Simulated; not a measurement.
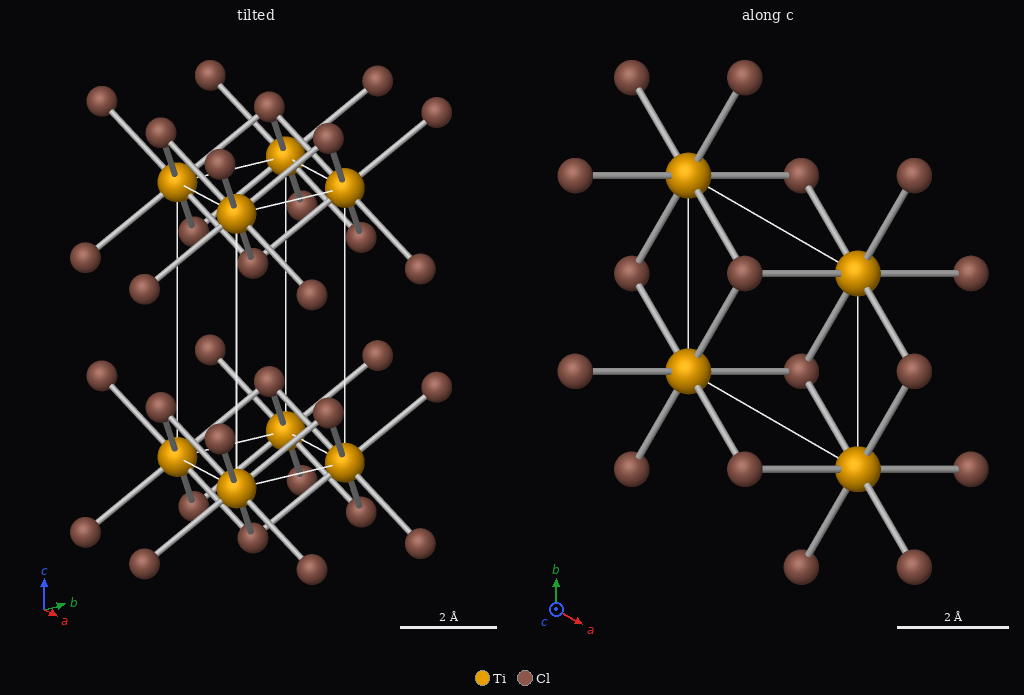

This ball-and-stick model is shown slightly off an axis and along the c axis. Thin lines show the conventional unit cell, with boundary atoms drawn in all their periodic places. Some atoms of the next cells are drawn as well.

TiCl2, space group P-3m1 (No. 164), a = 3.55 Å, b = 3.55 Å, c = 5.86 Å, α = 90.00°, β = 90.00°, γ = 120.00°.

Theory: DFT, PAW plane waves, r2SCAN+U, spin-orbit. Numerical settings: a basis cut at 500 eV, a 6×6×3 grid in reciprocal space, Fermi-Dirac smearing of 0.1 eV, U = 6.36 eV and J = 0.88 eV on Ti d, spinor wavefunctions. The state is ferromagnetic, in a cell of 3 atoms.

Question: Metal or not?

Answer: An insulator at this level, with a gap of 5.10 eV on the k-mesh (the true edges may lie between mesh points, so the gap can be somewhat smaller).

Question: Give the pressure and its sign.

Answer: The computed pressure is 9.5 GPa (compressed: it would expand). The stress isn't hydrostatic: its largest component is 11.6 GPa in size.

The model is a structure as deposited in the Crystallography Open Database, scaled to 99.2 % of the listed volume; its atoms and cell weren't optimised. It was run through an electronic-structure code as a DFT input.

At this level of theory the cell isn't at rest (compressed, at 10 GPa), so its distances can differ from those at equilibrium, the more so the softer the solid, and its magnetic state may change on relaxation.

The run behind this (3 atoms in its input) needed 84 s of wall time on 2 threads (processor not recorded). The program was a development build.
